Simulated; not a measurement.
System: In$_{3}$Pt$_{2}$.

Space group P-3m1; the calculation finds a residual pressure of about 4 GPa at this fixed cell. The cell comes from a database of computed structures, not from a measurement.

The calculation's input:

```
crystal:
  lattice:
    - [4.5722574068, 0.0, 0.0]
    - [-2.2861287034, 3.9596910669, 0.0]
    - [0.0, 0.0, 5.57637613]
  atoms:
    - { symbol: In, position: [0.0, 0.0, 0.0] }
    - { symbol: In, position: [0.66666667, 0.33333333, 0.34967418] }
    - { symbol: In, position: [0.33333333, 0.66666667, 0.65032582] }
    - { symbol: Pt, position: [0.66666667, 0.33333333, 0.83717036] }
    - { symbol: Pt, position: [0.33333333, 0.66666667, 0.16282964] }
basis:
  ecutwfc: 500
  fft_grid_basis: typed
kpoints:
  mp_grid: { grid: [9, 9, 6] }
hamiltonian:
  xc: pbe
  pseudopotentials: { kind: paw }
scf:
  occupations: { method: gaussian, width: 0.05 }
output:
  forces: true
  stress: true
  eigenvalues: true
  bader: true
  write_density: true
  volumetric_format: npy
  elf: true
```

Command:

```sh
dft run input.yaml --threads 2 --pin off --max-ram 4096MiB --backend cpu --events-out ev --progress --plain --runs-dir out
```

The picture shows the conventional cell (a = 4.57 Å, b = 4.57 Å, c = 5.58 Å, α = 90.00°, β = 90.00°, γ = 120.00°).

Method: DFT PBE, scalar-relativistic, plane waves, PAW.

### How does the converged density differ from a superposition of free atoms?

In–Pt (2.72 Å): Δρ is +0.07 e/Å³ at the midpoint. In–In (3.13 Å): Δρ is +0.016 e/Å³ at the midpoint. Pt–Pt (3.20 Å): Δρ is +0.03 e/Å³ at the midpoint. Over the whole cell, outside the masked cores, the largest gain, 0.07 e/Å³, lies 1.3 Å from a platinum nucleus and 1.4 Å from an indium one, and the largest loss lies at the edge of the masked core of In. In all about 0.27 e an atom is rearranged against the free atoms. Bader charges: In +0.71 and Pt −1.06 e. Among metals such charges hang on how the charge between the atoms is shared out.

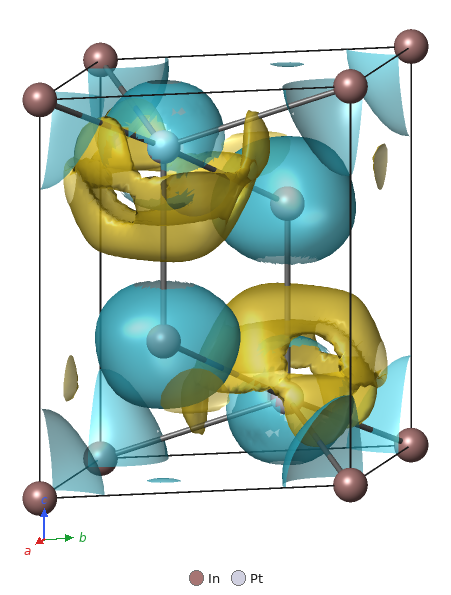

Computed deformation density: yellow surfaces at +0.04 and cyan ones at −0.04 e/Å³, in the conventional cell seen slightly off an axis (the regions close to the nuclei are left out).

Cores are masked to 0.9 Å (In) and 0.9 Å (Pt).

In a PAW calculation such maps are meaningful between the atoms, not at the nuclei.

Cost: the run behind this (5 atoms in its input) took 38 s (wall time) on 2 threads of Intel Xeon at 2.7 GHz, with a peak memory of 0.59 GiB. The host was shared with other jobs. The program was a development build.
